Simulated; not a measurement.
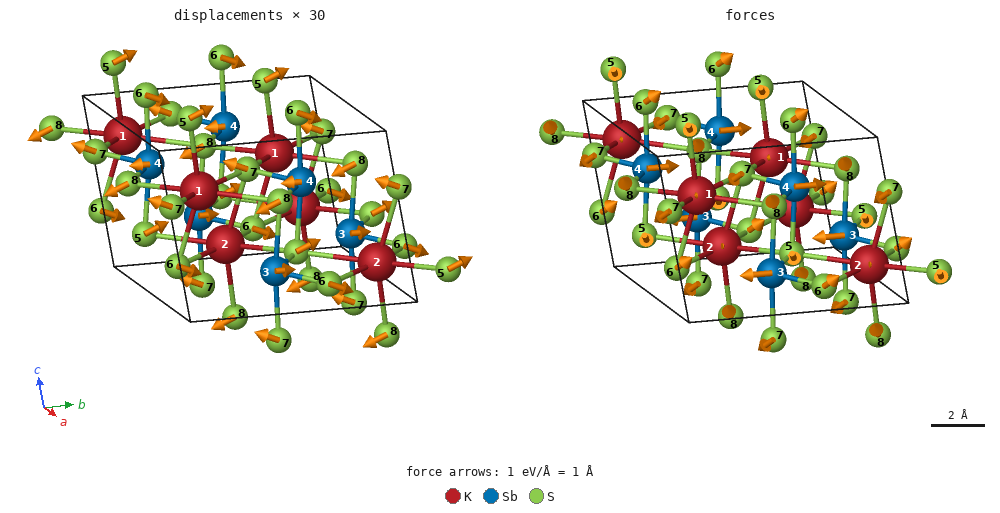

Left: a crystal of KSbS2 (set up in C2/c) in its unrelaxed database cell, with orange arrows for the displacements applied to it (without the part that the change of the cell carries along). Right: the displaced structure with the computed forces. Besides, the cell is strained by −1.7 % along [1 0 −1], −3.2 % along b, −4.0 % along [2 0 3] (volume −8.7 %). Style: ball-and-stick. Shown: the conventional cell (2 times the calculation's cell), slightly off an axis. Lengths and directions refer to the drawn axes.

The calculation used DFT PBE, scalar-relativistic, plane waves, PAW. (plane-wave cutoff 420 eV; k-point mesh 6 × 6 × 6; occupations gaussian; smearing width 0.02 eV; no spin polarisation)

### Describe the distortion and the response.

Atoms are displaced by up to 0.04 Å (root mean square over those that move 0.03 Å) relative to the cell: S7 0.04 Å along [1 −3 2], Sb3 0.03 Å along +b. No relaxation follows. It costs 57.7 meV per atom. The pressure goes from 1.1 to 5.9 GPa. The principal stresses (compression positive) are 7.8 GPa along [1 0 2], 5.5 GPa along a, 4.5 GPa along b. The largest forces, 1.3 eV/Å, act on Sb3 and Sb4; on Sb3 it points along −b. The forces have little in common with the displacements (cosine −0.23). The gap on the k-mesh goes from 1.60 to 1.30 eV. Among the bonded contacts that change: S–Sb 2.771 → 2.650 Å, K–S 3.230 → 3.113 to 3.167 Å, S–Sb 2.441 → 2.387 Å. The space group stays C2/c (No. 15).

Of two timed runs behind this (PBE single point; inputs of 8 atoms), the shorter needed 51 s of wall time and the longer 53 s, on one thread of Arm Neoverse V2. Launch command: `dft run input.yaml --threads 1 --pin off --max-ram 2560MiB --backend cpu --events-out ev --progress --plain --runs-dir out`. The hosts were shared with other jobs. The program was a development build.
